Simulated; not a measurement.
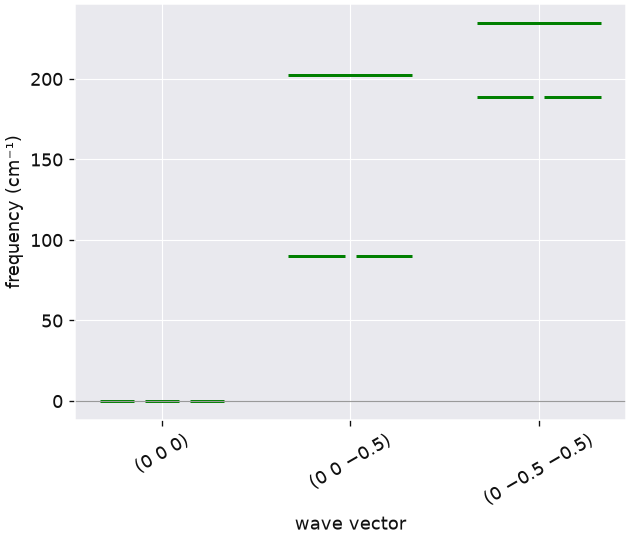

The figure shows the phonon frequencies at several wave vectors (in fractions of the reciprocal vectors of the given cell). Imaginary frequencies are drawn as negative.

Computed with an electronic-structure code: harmonic phonon frequencies at the irreducible points of a q mesh with atoms at rest in the given cell, q in fractions of the reciprocal cell vectors, no long-range term at q = 0, imaginary frequencies are negative, the first points where there are many; plane waves with PAW datasets. Level: PBEsol, no spin polarisation.

Q: For which of these solids was it computed?
A. Ir, Fm-3m (No. 225), 14.4 Å³/atom
B. Sn, I4/mmm (No. 139), 26.0 Å³/atom
C. Ti, Fm-3m (No. 225), 16.4 Å³/atom

A: C, Ti: modes from 0.0 to 234.7 cm⁻¹. The others give: Ir, modes from 0.0 to 188.1 cm⁻¹; Sn, modes from 0.0 to 110.9 cm⁻¹.

For Ir, limits of the calculation: metal sensitive to the k mesh.

For Sn, limits of the calculation: levels loosely converged; metal sensitive to the k mesh; vibrations at or below zero.

For Ti, limits of the calculation: metal sensitive to the k mesh.

Cost: 3 timed runs behind this (PBEsol phonon) needed 52 s to 4 min of wall time each, on one thread of various AMD EPYC and Intel Xeon processors. Launch command: `dft run input.yaml --threads 1 --pin off --max-ram 3072MiB --backend cpu --events-out ev --progress --plain --runs-dir out`. The hosts were shared with other jobs. The program was a development build.
